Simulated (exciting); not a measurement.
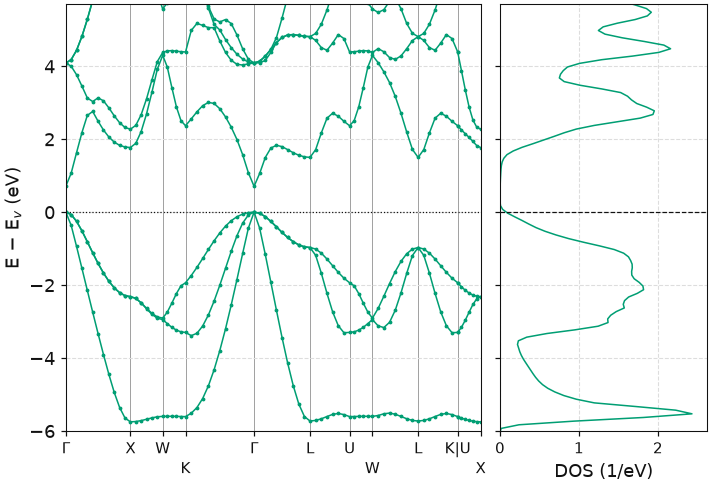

Describe the figure.

Band structure and density of states of zincblende InP, space group F-43m, 2 atoms in the primitive cell (cubic a = 5.861 Å). Method: PBE, all-electron LAPW+lo, shipped species files, valence relativity iora*, no spin polarisation, no spin-orbit coupling, 8×8×8 k mesh, Fermi-Dirac smearing of 0.05 eV (exciting sodium). Energies are counted from the top of the valence band.

The material is gapped. The gap along this path is 0.71 eV and direct: both edges lie at Γ. Three bands meet at the valence-band top at Γ: it is triply degenerate (spin aside). The top valence band spans 2.9 eV and the lowest conduction band 3.6 eV. The direct gaps are 0.71 eV at Γ, 4.09 eV at X and 4.30 eV at U.

Spin-orbit coupling is left out, which matters for In. LDA, GGA and most meta-GGA functionals understate gaps.

Cost: the PBE band structure behind this (2 atoms in its input) needed 2.2 min of wall time on one thread of Arm Neoverse V1. Command: `OMP_NUM_THREADS=1 exciting_smp`. The host was shared, so the time is rough.
